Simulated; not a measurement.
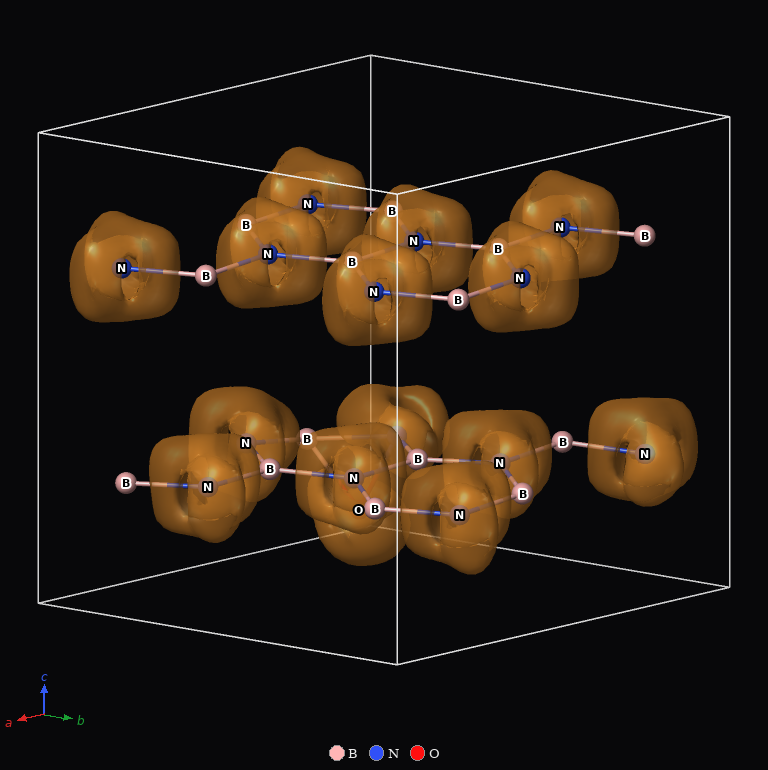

Figure 1: B14N14O (cell with a defect). Isosurface of the electron localisation function at 0.75 (orange), seen at an oblique angle. Core shells and regions of very low density are left out. Sticks mark near contacts.

The calculation used DFT PBE, scalar-relativistic, plane waves, PAW.

In a PAW calculation such maps are meaningful between the atoms, not at the nuclei.

Q: Describe the localisation domains.

A: At this value the surface marks out 14 regions on N in which the atom's valence shell and bonds are merged and one region on O in which the atom's valence shell and bonds are merged, counted in one cell of 29 atoms. Regions shared between cells count once.

Values along the shortest contacts:
B–N (1.42 Å): the ELF peaks at about 0.95 between the atoms (a short, strongly polar bond). B–O (1.48 Å): the ELF peaks at about 0.85 between the atoms, as expected for a polar covalent bond.

Q: Metal or insulator at this level of theory?

A: It is gapped, with a Kohn–Sham gap of 3.3 eV on the k-point mesh (the band edges may lie off the mesh, which would make the gap smaller).

Timing: a run of the PBE relaxation behind this (29 atoms in its input) needed 28 s of wall time on 4 threads of AMD EPYC 9R45 (Zen 5), with a peak memory of 1.1 GiB. The command was `dft run input.yaml --threads 4 --pin off --max-ram 10240MiB --backend cpu --events-out ev --progress --plain --runs-dir out`. The host was shared with other jobs. The program was a development build.
